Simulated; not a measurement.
# LuSi7O16: geometry relaxation (part 3 of 4)

LuSi7O16 (defect cell, 24 atoms in the cell); DFT r2SCAN, scalar-relativistic, plane waves, PAW, spin-polarised; cutoff 500 eV, 2×2×2 k-mesh, Gaussian smearing of 0.02 eV, collinear spins. The structure derives from a Materials Project entry. It belongs to a series of runs on one base structure; here: Lu_Si, charge +0, atoms relaxed at the host's cell.

Geometry of the input (Å; fractional positions):
```
4.9488  4.9488  0.0000
4.9488  -4.9488  0.0000
0.0000  0.0000  -7.3179
Lu 0.5000  0.5000  0.0000
Si 0.5000  0.0000  0.5000
Si 0.0000  0.0000  0.0000
Si 0.0000  0.5000  0.5000
Si 0.2500  0.2500  0.2500
Si 0.2500  0.7500  0.7500
Si 0.7500  0.7500  0.2500
Si 0.7500  0.2500  0.7500
O  0.1737  0.4237  0.3750
O  0.1737  0.9237  0.8750
O  0.6737  0.9237  0.3750
O  0.6737  0.4237  0.8750
O  0.4237  0.3263  0.1250
O  0.4237  0.8263  0.6250
O  0.9237  0.8263  0.1250
O  0.9237  0.3263  0.6250
O  0.0763  0.1737  0.1250
O  0.0763  0.6737  0.6250
O  0.5763  0.6737  0.1250
O  0.5763  0.1737  0.6250
O  0.3263  0.0763  0.3750
O  0.3263  0.5763  0.8750
O  0.8263  0.5763  0.3750
O  0.8263  0.0763  0.8750
```

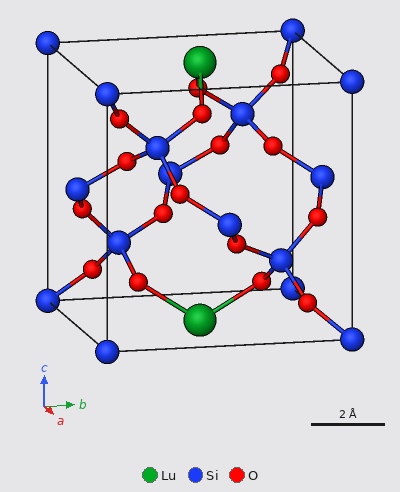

Figure 1. The geometry at step 5 of the log (ball-and-stick view of the cell of the calculation, seen slightly off an axis).

**File populations.tsv**
```
# site	symbol	l	j	q_up	q_dn
# orbitals = lowdin
# n_electrons = 149.000000
# spilling = 0.011008
# projection_atom_Lu: [Kr 4d10] 4f14 5s2 5p6 5d1 6s2
0	Lu	0_5S	-	0.994409	0.994400
0	Lu	0_6S	-	0.145166	0.148540
0	Lu	1_5P	-	2.987130	2.986280
0	Lu	2_5D	-	0.747167	0.782612
0	Lu	3_4F	-	6.994668	6.936753
1	Si	0_3S	-	0.330347	0.330754
1	Si	1_3P	-	0.730965	0.732561
2	Si	0_3S	-	0.324772	0.326902
2	Si	1_3P	-	0.727877	0.736572
3	Si	0_3S	-	0.330347	0.330754
3	Si	1_3P	-	0.730965	0.732561
4	Si	0_3S	-	0.331434	0.333490
4	Si	1_3P	-	0.742977	0.751522
5	Si	0_3S	-	0.331434	0.333490
5	Si	1_3P	-	0.742977	0.751522
6	Si	0_3S	-	0.331434	0.333490
6	Si	1_3P	-	0.742977	0.751522
7	Si	0_3S	-	0.331434	0.333490
7	Si	1_3P	-	0.742977	0.751522
8	O	0_2S	-	0.804382	0.804586
8	O	1_2P	-	2.611062	2.603737
9	O	0_2S	-	0.802744	0.801705
9	O	1_2P	-	2.627381	2.568486
10	O	0_2S	-	0.804187	0.804009
10	O	1_2P	-	2.613854	2.597380
11	O	0_2S	-	0.840775	0.837538
11	O	1_2P	-	2.606761	2.431327
12	O	0_2S	-	0.840775	0.837538
12	O	1_2P	-	2.606761	2.431327
13	O	0_2S	-	0.804382	0.804586
13	O	1_2P	-	2.611062	2.603737
14	O	0_2S	-	0.802744	0.801705
14	O	1_2P	-	2.627381	2.568486
15	O	0_2S	-	0.804187	0.804009
15	O	1_2P	-	2.613854	2.597380
16	O	0_2S	-	0.802744	0.801705
16	O	1_2P	-	2.627381	2.568486
17	O	0_2S	-	0.804187	0.804009
17	O	1_2P	-	2.613854	2.597380
18	O	0_2S	-	0.840775	0.837538
18	O	1_2P	-	2.606761	2.431327
19	O	0_2S	-	0.804382	0.804586
19	O	1_2P	-	2.611062	2.603737
20	O	0_2S	-	0.804187	0.804009
20	O	1_2P	-	2.613854	2.597380
21	O	0_2S	-	0.840775	0.837538
21	O	1_2P	-	2.606761	2.431327
22	O	0_2S	-	0.804382	0.804586
22	O	1_2P	-	2.611062	2.603737
23	O	0_2S	-	0.802744	0.801705
23	O	1_2P	-	2.627381	2.568486
```

**Trajectory as extended XYZ (Å, eV, eV/Å), 14 frames, from step=1 to step=14**
```
24
Lattice="4.9488 4.9488 0.0000 4.9488 -4.9488 0.0000 0.0000 0.0000 -7.3179" Properties=species:S:1:pos:R:3:forces:R:3 step=1 energy=-28329.57415
Lu    4.9488    0.0000    0.0000    0.0000   0.0000   0.0000
Si    2.4744    2.4744   -3.6589    0.0000   0.0000   0.0935
Si    0.0000    0.0000    0.0000    0.0000   0.0000   0.0000
Si    2.4744   -2.4744   -3.6589    0.0000   0.0000  -0.0935
Si    2.4744    0.0000   -1.8295   -0.3179   0.3191  -0.1541
Si    4.9488   -2.4744   -5.4884   -0.3191  -0.3179   0.1541
Si    7.4232    0.0000   -1.8295    0.3179  -0.3191  -0.1541
Si    4.9488    2.4744   -5.4884    0.3191   0.3179   0.1541
O     2.9567   -1.2372   -2.7442    0.0554  -0.0330   0.0324
O     5.4311   -3.7116   -6.4031    0.0955  -0.0898  -0.0192
O     7.9055   -1.2372   -2.7442    0.1523  -0.1290  -0.2302
O     5.4311    1.2372   -6.4031    5.9849  16.1794  12.0678
O     3.7116    0.4823   -0.9147  -16.1794   5.9849 -12.0678
O     6.1860   -1.9921   -4.5737    0.0330   0.0554  -0.0324
O     8.6604    0.4823   -0.9147    0.0898   0.0955   0.0192
O     6.1860    2.9567   -4.5737    0.1290   0.1523   0.2302
O     1.2372   -0.4823   -0.9147   -0.0898  -0.0955   0.0192
O     3.7116   -2.9567   -4.5737   -0.1290  -0.1523   0.2302
O     6.1860   -0.4823   -0.9147   16.1794  -5.9849 -12.0678
O     3.7116    1.9921   -4.5737   -0.0330  -0.0554  -0.0324
O     1.9921    1.2372   -2.7442   -0.1523   0.1290  -0.2302
O     4.4665   -1.2372   -6.4031   -5.9849 -16.1794  12.0678
O     6.9409    1.2372   -2.7442   -0.0554   0.0330   0.0324
O     4.4665    3.7116   -6.4031   -0.0955   0.0898  -0.0192
24
Lattice="4.9488 4.9488 0.0000 4.9488 -4.9488 0.0000 0.0000 0.0000 -7.3179" Properties=species:S:1:pos:R:3:forces:R:3 step=2 energy=-28339.43540
Lu    4.9488    0.0000    0.0000    0.0000   0.0000   0.0000
Si    2.4744    2.4744   -3.6797    0.0000   0.0000   0.1853
Si    0.0000    0.0000    0.0000    0.0000   0.0000   0.0000
Si    2.4744   -2.4744   -3.6381    0.0000   0.0000  -0.1853
Si    2.3868    0.0124   -1.8935   -0.2294  -0.0651  -0.0625
Si    4.9364   -2.5620   -5.4244    0.0651  -0.2294   0.0625
Si    7.5108   -0.0124   -1.8935    0.2294   0.0651  -0.0625
Si    4.9611    2.5620   -5.4244   -0.0651   0.2294   0.0625
O     2.9440   -1.2282   -2.7499    0.1813  -0.0135   0.0712
O     5.4411   -3.7463   -6.3809    0.3291  -0.1410   0.1581
O     7.9660   -1.2476   -2.7985    0.5563  -0.1367  -0.4719
O     5.5140    1.3771   -6.2967    2.3286   4.0641   3.0037
O     3.5717    0.5652   -1.0211   -4.0641   2.3286  -3.0037
O     6.1770   -2.0048   -4.5679    0.0135   0.1813  -0.0712
O     8.6951    0.4923   -0.9369    0.1410   0.3291  -0.1581
O     6.1963    3.0172   -4.5194    0.1367   0.5563   0.4719
O     1.2025   -0.4923   -0.9369   -0.1410  -0.3291  -0.1581
O     3.7012   -3.0172   -4.5194   -0.1367  -0.5563   0.4719
O     6.3259   -0.5652   -1.0211    4.0641  -2.3286  -3.0037
O     3.7205    2.0048   -4.5679   -0.0135  -0.1813  -0.0712
O     1.9316    1.2476   -2.7985   -0.5563   0.1367  -0.4719
O     4.3836   -1.3771   -6.2967   -2.3286  -4.0641   3.0037
O     6.9536    1.2282   -2.7499   -0.1813   0.0135   0.0712
O     4.4564    3.7463   -6.3809   -0.3291   0.1410   0.1581
24
Lattice="4.9488 4.9488 0.0000 4.9488 -4.9488 0.0000 0.0000 0.0000 -7.3179" Properties=species:S:1:pos:R:3:forces:R:3 step=3 energy=-28341.29817
Lu    4.9488    0.0000    0.0000    0.0000   0.0000   0.0000
Si    2.4744    2.4744   -3.7250    0.0000   0.0000   0.3169
Si    0.0000    0.0000    0.0000    0.0000   0.0000   0.0000
Si    2.4744   -2.4744   -3.5928    0.0000   0.0000  -0.3169
Si    2.3485    0.0442   -1.9245   -0.0037  -0.1279  -0.1289
Si    4.9046   -2.6002   -5.3933    0.1279  -0.0037   0.1289
Si    7.5490   -0.0442   -1.9245    0.0037   0.1279  -0.1289
Si    4.9929    2.6002   -5.3933   -0.1279   0.0037   0.1289
O     2.9504   -1.2148   -2.7281    0.2470  -0.0546   0.1493
O     5.4362   -3.7580   -6.3674    0.2840  -0.1056   0.1399
O     8.0096   -1.2584   -2.8562    0.6106   0.1388  -0.5108
O     5.6160    1.4427   -6.2460    1.3020   0.7883   0.3595
O     3.5060    0.6672   -1.0719   -0.7883   1.3020  -0.3595
O     6.1636   -1.9984   -4.5898    0.0546   0.2470  -0.1493
O     8.7068    0.4874   -0.9504    0.1056   0.2840  -0.1399
O     6.2072    3.0608   -4.4617   -0.1388   0.6106   0.5108
O     1.1908   -0.4874   -0.9504   -0.1056  -0.2840  -0.1399
O     3.6904   -3.0608   -4.4617    0.1388  -0.6106   0.5108
O     6.3915   -0.6672   -1.0719    0.7883  -1.3020  -0.3595
O     3.7340    1.9984   -4.5898   -0.0546  -0.2470  -0.1493
O     1.8880    1.2584   -2.8562   -0.6106  -0.1388  -0.5108
O     4.2815   -1.4427   -6.2460   -1.3020  -0.7883   0.3595
O     6.9472    1.2148   -2.7281   -0.2470   0.0546   0.1493
O     4.4614    3.7580   -6.3674   -0.2840   0.1056   0.1399
24
Lattice="4.9488 4.9488 0.0000 4.9488 -4.9488 0.0000 0.0000 0.0000 -7.3179" Properties=species:S:1:pos:R:3:forces:R:3 step=4 energy=-28341.88330
Lu    4.9488    0.0000    0.0000    0.0000   0.0000   0.0000
Si    2.4744    2.4744   -3.7761    0.0000   0.0000   0.2787
Si    0.0000    0.0000    0.0000    0.0000   0.0000   0.0000
Si    2.4744   -2.4744   -3.5417    0.0000   0.0000  -0.2787
Si    2.3459    0.0777   -1.9206    0.1344   0.0390   0.0121
Si    4.8711   -2.6029   -5.3972   -0.0390   0.1344  -0.0121
Si    7.5516   -0.0777   -1.9206   -0.1344  -0.0390   0.0121
Si    5.0264    2.6029   -5.3972    0.0390  -0.1344  -0.0121
O     2.9721   -1.2075   -2.6817    0.2154  -0.0561   0.1086
O     5.4308   -3.7612   -6.3606    0.1866  -0.0524   0.1920
O     8.0298   -1.2554   -2.9082    0.2662   0.2368  -0.3668
O     5.7130    1.4928   -6.2915    0.6968   0.3190   0.2486
O     3.4560    0.7642   -1.0263   -0.3190   0.6968  -0.2486
O     6.1563   -1.9767   -4.6361    0.0561   0.2154  -0.1086
O     8.7100    0.4820   -0.9572    0.0524   0.1866  -0.1920
O     6.2042    3.0811   -4.4096   -0.2368   0.2662   0.3668
O     1.1876   -0.4820   -0.9572   -0.0524  -0.1866  -0.1920
O     3.6934   -3.0811   -4.4096    0.2368  -0.2662   0.3668
O     6.4416   -0.7642   -1.0263    0.3190  -0.6968  -0.2486
O     3.7413    1.9767   -4.6361   -0.0561  -0.2154  -0.1086
O     1.8677    1.2554   -2.9082   -0.2662  -0.2368  -0.3668
O     4.1846   -1.4928   -6.2915   -0.6968  -0.3190   0.2486
O     6.9254    1.2075   -2.6817   -0.2154   0.0561   0.1086
O     4.4668    3.7612   -6.3606   -0.1866   0.0524   0.1920
24
Lattice="4.9488 4.9488 0.0000 4.9488 -4.9488 0.0000 0.0000 0.0000 -7.3179" Properties=species:S:1:pos:R:3:forces:R:3 step=5 energy=-28342.26876
Lu    4.9488    0.0000    0.0000    0.0000   0.0000   0.0000
Si    2.4744    2.4744   -3.8861    0.0000   0.0000   0.1625
Si    0.0000    0.0000    0.0000    0.0000   0.0000   0.0000
Si    2.4744   -2.4744   -3.4318    0.0000   0.0000  -0.1625
Si    2.4104    0.1653   -1.9493   -0.1319   0.1645   0.1311
Si    4.7835   -2.5384   -5.3686   -0.1645  -0.1319  -0.1311
Si    7.4871   -0.1653   -1.9493    0.1319  -0.1645   0.1311
Si    5.1141    2.5384   -5.3686    0.1645   0.1319  -0.1311
O     3.0228   -1.2008   -2.5936    0.0689   0.0244   0.1310
O     5.3012   -3.7124   -6.3498   -0.0979  -0.1475  -0.1215
O     8.0278   -1.2278   -3.0437   -0.0563   0.1492  -0.0693
O     5.8917    1.4311   -6.2263   -0.1376   0.0317   0.1215
O     3.5177    0.9429   -1.0916   -0.0317  -0.1376  -0.1215
O     6.1496   -1.9259   -4.7243   -0.0244   0.0689  -0.1310
O     8.6611    0.3525   -0.9681    0.1475  -0.0979   0.1215
O     6.1766    3.0790   -4.2741   -0.1492  -0.0563   0.0693
O     1.2364   -0.3525   -0.9681   -0.1475   0.0979   0.1215
O     3.7210   -3.0790   -4.2741    0.1492   0.0563   0.0693
O     6.3799   -0.9429   -1.0916    0.0317   0.1376  -0.1215
O     3.7480    1.9259   -4.7243    0.0244  -0.0689  -0.1310
O     1.8697    1.2278   -3.0437    0.0563  -0.1492  -0.0693
O     4.0059   -1.4311   -6.2263    0.1376  -0.0317   0.1215
O     6.8747    1.2008   -2.5936   -0.0689  -0.0244   0.1310
O     4.5963    3.7124   -6.3498    0.0979   0.1475  -0.1215
24
Lattice="4.9488 4.9488 0.0000 4.9488 -4.9488 0.0000 0.0000 0.0000 -7.3179" Properties=species:S:1:pos:R:3:forces:R:3 step=6 energy=-28342.33147
Lu    4.9488    0.0000    0.0000    0.0000   0.0000   0.0000
Si    2.4744    2.4744   -3.9856    0.0000   0.0000  -0.0222
Si    0.0000    0.0000    0.0000    0.0000   0.0000   0.0000
Si    2.4744   -2.4744   -3.3323    0.0000   0.0000   0.0222
Si    2.4504    0.2389   -1.9642   -0.1131   0.1364  -0.0163
Si    4.7099   -2.4983   -5.3537   -0.1364  -0.1131   0.0163
Si    7.4471   -0.2389   -1.9642    0.1131  -0.1364  -0.0163
Si    5.1877    2.4983   -5.3537    0.1364   0.1131   0.0163
O     3.0063   -1.1958   -2.4911    0.0432  -0.1226  -0.0105
O     5.1039   -3.6825   -6.3617   -0.0487  -0.0592  -0.0586
O     7.9724   -1.2069   -3.1463    0.0277   0.1336   0.1035
O     5.9532    1.3508   -6.1626   -0.0035   0.0021   0.0430
O     3.5980    1.0044   -1.1553   -0.0021  -0.0035  -0.0430
O     6.1446   -1.9425   -4.8268    0.1226   0.0432   0.0105
O     8.6312    0.1551   -0.9561    0.0592  -0.0487   0.0586
O     6.1557    3.0236   -4.1716   -0.1336   0.0277  -0.1035
O     1.2663   -0.1551   -0.9561   -0.0592   0.0487   0.0586
O     3.7418   -3.0236   -4.1716    0.1336  -0.0277  -0.1035
O     6.2996   -1.0044   -1.1553    0.0021   0.0035  -0.0430
O     3.7530    1.9425   -4.8268   -0.1226  -0.0432   0.0105
O     1.9252    1.2069   -3.1463   -0.0277  -0.1336   0.1035
O     3.9443   -1.3508   -6.1626    0.0035  -0.0021   0.0430
O     6.8912    1.1958   -2.4911   -0.0432   0.1226  -0.0105
O     4.7937    3.6825   -6.3617    0.0487   0.0592  -0.0586
24
Lattice="4.9488 4.9488 0.0000 4.9488 -4.9488 0.0000 0.0000 0.0000 -7.3179" Properties=species:S:1:pos:R:3:forces:R:3 step=7 energy=-28342.35829
Lu    4.9488    0.0000    0.0000    0.0000   0.0000   0.0000
Si    2.4744    2.4744   -4.0363    0.0000   0.0000  -0.0682
Si    0.0000    0.0000    0.0000    0.0000   0.0000   0.0000
Si    2.4744   -2.4744   -3.2816    0.0000   0.0000   0.0682
Si    2.4700    0.2827   -1.9732   -0.0140  -0.1010  -0.0114
Si    4.6661   -2.4787   -5.3447    0.1010  -0.0140   0.0114
Si    7.4275   -0.2827   -1.9732    0.0140   0.1010  -0.0114
Si    5.2314    2.4787   -5.3447   -0.1010   0.0140   0.0114
O     2.9915   -1.1970   -2.4313   -0.0743   0.0871   0.0318
O     4.9688   -3.6719   -6.3688   -0.0867  -0.0502  -0.0498
O     7.9472   -1.1924   -3.1986   -0.0005  -0.0262   0.0474
O     5.9896    1.3015   -6.1195   -0.0493   0.0155   0.0041
O     3.6473    1.0408   -1.1983   -0.0155  -0.0493  -0.0041
O     6.1457   -1.9572   -4.8865   -0.0871  -0.0743  -0.0318
O     8.6207    0.0200   -0.9490    0.0502  -0.0867   0.0498
O     6.1411    2.9984   -4.1192    0.0262  -0.0005  -0.0474
O     1.2769   -0.0200   -0.9490   -0.0502   0.0867   0.0498
O     3.7564   -2.9984   -4.1192   -0.0262   0.0005  -0.0474
O     6.2503   -1.0408   -1.1983    0.0155   0.0493  -0.0041
O     3.7518    1.9572   -4.8865    0.0871   0.0743  -0.0318
O     1.9504    1.1924   -3.1986    0.0005   0.0262   0.0474
O     3.9080   -1.3015   -6.1195    0.0493  -0.0155   0.0041
O     6.9060    1.1970   -2.4313    0.0743  -0.0871   0.0318
O     4.9288    3.6719   -6.3688    0.0867   0.0502  -0.0498
24
Lattice="4.9488 4.9488 0.0000 4.9488 -4.9488 0.0000 0.0000 0.0000 -7.3179" Properties=species:S:1:pos:R:3:forces:R:3 step=8 energy=-28342.42427
Lu    4.9488    0.0000    0.0000    0.0000   0.0000   0.0000
Si    2.4744    2.4744   -4.1224    0.0000   0.0000   0.0357
Si    0.0000    0.0000    0.0000    0.0000   0.0000   0.0000
Si    2.4744   -2.4744   -3.1954    0.0000   0.0000  -0.0357
Si    2.4873    0.3423   -1.9784   -0.0543  -0.1011  -0.0692
Si    4.6065   -2.4615   -5.3394    0.1011  -0.0543   0.0692
Si    7.4103   -0.3423   -1.9784    0.0543   0.1011  -0.0692
Si    5.2911    2.4615   -5.3394   -0.1011   0.0543   0.0692
O     2.9440   -1.1855   -2.3397   -0.1149   0.0550   0.0252
O     4.7708   -3.6561   -6.3925   -0.1465  -0.4871  -0.1202
O     7.8972   -1.1856   -3.2686   -0.0248   0.1418   0.2246
O     6.0183    1.2411   -6.0744    0.0494   0.0361   0.0117
O     3.7077    1.0695   -1.2435   -0.0361   0.0494  -0.0117
O     6.1343   -2.0048   -4.9782   -0.0550  -0.1149  -0.0252
O     8.6048   -0.1780   -0.9254    0.4871  -0.1465   0.1202
O     6.1344    2.9484   -4.0493   -0.1418  -0.0248  -0.2246
O     1.2927    0.1780   -0.9254   -0.4871   0.1465   0.1202
O     3.7632   -2.9484   -4.0493    0.1418   0.0248  -0.2246
O     6.1899   -1.0695   -1.2435    0.0361  -0.0494  -0.0117
O     3.7632    2.0048   -4.9782    0.0550   0.1149  -0.0252
O     2.0004    1.1856   -3.2686    0.0248  -0.1418   0.2246
O     3.8793   -1.2411   -6.0744   -0.0494  -0.0361   0.0117
O     6.9536    1.1855   -2.3397    0.1149  -0.0550   0.0252
O     5.1268    3.6561   -6.3925    0.1465   0.4871  -0.1202
24
Lattice="4.9488 4.9488 0.0000 4.9488 -4.9488 0.0000 0.0000 0.0000 -7.3179" Properties=species:S:1:pos:R:3:forces:R:3 step=9 energy=-28342.34877 accepted=F
Lu    4.9488    0.0000    0.0000    0.0000   0.0000   0.0000
Si    2.4744    2.4744   -4.1890    0.0000   0.0000  -0.0131
Si    0.0000    0.0000    0.0000    0.0000   0.0000   0.0000
Si    2.4744   -2.4744   -3.1289    0.0000   0.0000   0.0131
Si    2.5054    0.4001   -1.9859   -0.1582  -0.5712   0.0861
Si    4.5487   -2.4434   -5.3319    0.5712  -0.1582  -0.0861
Si    7.3921   -0.4001   -1.9859    0.1582   0.5712   0.0861
Si    5.3489    2.4434   -5.3319   -0.5712   0.1582  -0.0861
O     2.9121   -1.1857   -2.2568   -0.3474   0.7051   0.1408
O     4.5763   -3.6523   -6.4033    0.1244  -1.0086  -0.3259
O     7.8599   -1.1677   -3.3331   -0.1124   0.0649   0.3343
O     6.0607    1.1838   -6.0251   -0.1645   0.1560  -0.0193
O     3.7650    1.1119   -1.2928   -0.1560  -0.1645   0.0193
O     6.1345   -2.0366   -5.0611   -0.7051  -0.3474  -0.1408
O     8.6011   -0.3725   -0.9145    1.0086   0.1244   0.3259
O     6.1165    2.9111   -3.9847   -0.0649  -0.1124  -0.3343
O     1.2965    0.3725   -0.9145   -1.0086  -0.1244   0.3259
O     3.7811   -2.9111   -3.9847    0.0649   0.1124  -0.3343
O     6.1325   -1.1119   -1.2928    0.1560   0.1645   0.0193
O     3.7631    2.0366   -5.0611    0.7051   0.3474  -0.1408
O     2.0377    1.1677   -3.3331    0.1124  -0.0649   0.3343
O     3.8369   -1.1838   -6.0251    0.1645  -0.1560  -0.0193
O     6.9854    1.1857   -2.2568    0.3474  -0.7051   0.1408
O     5.3213    3.6523   -6.4033   -0.1244   1.0086  -0.3259
```

Time and hardware: the r2SCAN relaxation behind this (24 atoms in its input) took 2.2 min of wall time on 8 threads of Arm Neoverse V1, with a peak memory of 1.2 GiB. Launch command: `dft run input.yaml --threads 8 --pin off --max-ram 14336MiB --backend cpu --events-out ev --progress --plain --runs-dir out`. The machine was shared, so the time is rough. The program was a development build.
